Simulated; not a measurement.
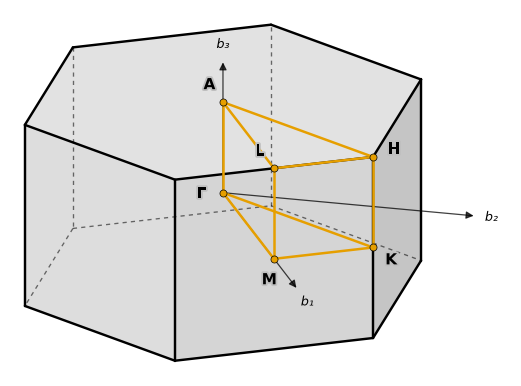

Crystal: BiTeBr, the input geometry of an electronic-structure calculation (not necessarily at equilibrium). The figure shows the first Brillouin zone with its special points and a band path. Geometry calculated from the standardised cell; symmetry tolerance 0.002 Å.

Labels and path follow the convention of Hinuma et al. (2017), as computed by seekpath; the arrows show the directions of the reciprocal primitive vectors b₁, b₂, b₃.

Question: Which Bravais lattice has this zone?

Answer: A primitive hexagonal lattice (hP; extended symbol hP2). The zone is a hexagonal prism in its combinatorial type: 8 faces (6 with 4 edges, 2 with 6 edges), 18 edges, 12 vertices.

Question: Write the standard path through the labelled points.

Answer: Γ–M–K–Γ–A–L–H–A | L–M | H–K

Run time: the PBE single point behind this (18 atoms in its input) took 17 s of wall time on 4 threads (processor not recorded). The program was a development build.
